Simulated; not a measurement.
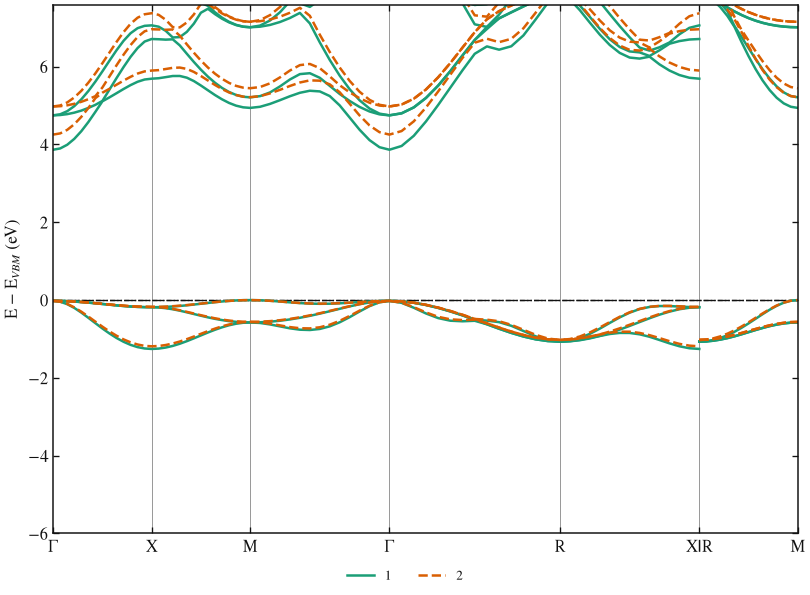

Band structures of CsBr, space group Pm-3m, 2 atoms in the cell, by two methods on the same cell. Each is counted from its own valence-band top.

> Which curve is which? The methods: PBE, LDA.

1 is LDA; 2 is PBE. LDA gives a gap of 3.87 eV along the path and PBE gives a gap of 4.25 eV along the path.

Settings. LDA: DFT LDA, scalar-relativistic, plane waves, PAW, no spin polarisation, 6×6×6 k mesh, 420 eV cutoff. PBE: DFT PBE, scalar-relativistic, plane waves, PAW, no spin polarisation, 6×6×6 k mesh, 420 eV cutoff, Gaussian smearing of 0.02 eV.

Timing: two timed runs behind this (inputs of 2 atoms) took 13 s of wall time each, on one thread of Arm Neoverse V1 or Intel Xeon Platinum 8488C (Sapphire Rapids). The hosts were shared with other jobs. The program was a development build.
